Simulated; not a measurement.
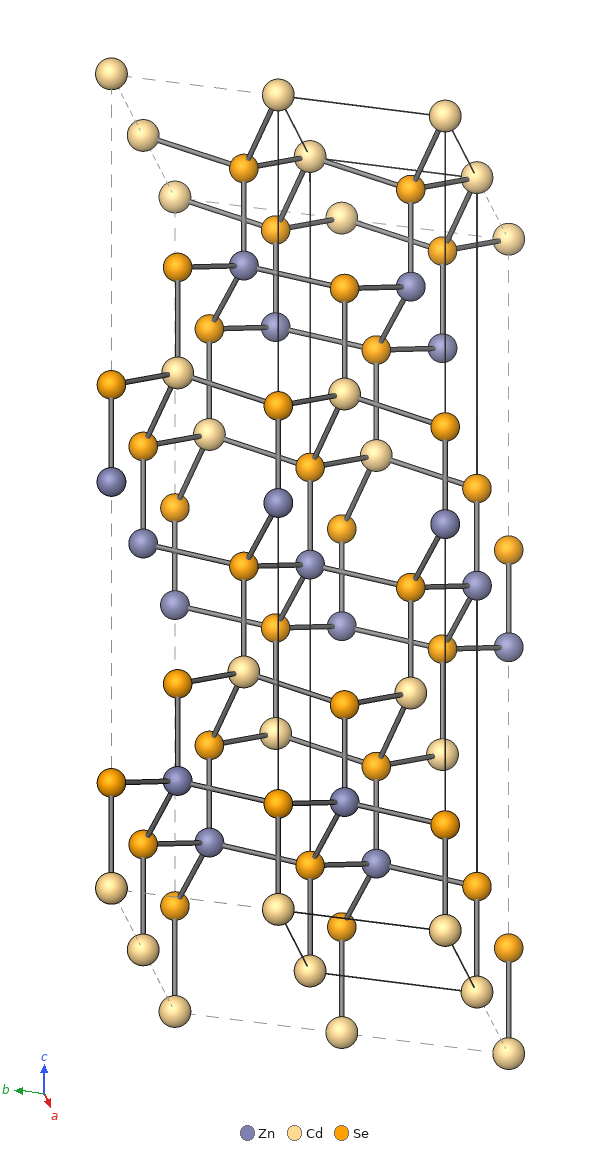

View from a general direction, drawn as a ball-and-stick model. Solid lines give the conventional unit cell, repeated here 2×2×1 times. Cell: a = 4.225 Å, b = 4.225 Å, c = 20.751 Å, α = 90.00°, β = 90.00°, γ = 120.00°.

Describe the arrangement of the atoms.

The solid is ZnCdSe₂. It takes space group R3m (No. 160) on a rhombohedral (trigonal R) lattice. Cell content 3 Zn, 3 Cd, 6 Se; Z = 3. Zn bonds to four Se in a tetrahedral arrangement at about 2.5 to 2.6 Å. Each Cd atom is coordinated by four Se in a tetrahedral arrangement at about 2.6 Å. Se takes two kinds of site: 3a with three Zn and one Cd in a tetrahedral arrangement (about 2.6 Å to Zn, 2.7 Å to Cd); 3a with three Cd and one Zn in a distorted tetrahedral arrangement (about 2.6 Å to Cd, 2.5 Å to Zn). The bonds build a three-dimensional framework.

The structure was taken from a structure listed in the Materials Project. Earlier steps of the study may have refined or changed the cell and positions. A calculation with the program used it as input.

The PBE single point behind this (16 atoms in its input) took 14 s of wall time on 4 threads of Arm Neoverse N1, with a peak memory of 1.5 GiB. Command: `dft run input.yaml --threads 4 --pin off --max-ram 5120MiB --backend cpu --events-out ev --progress --plain --runs-dir out`. The host was shared, so the time is rough. The program was a development build.
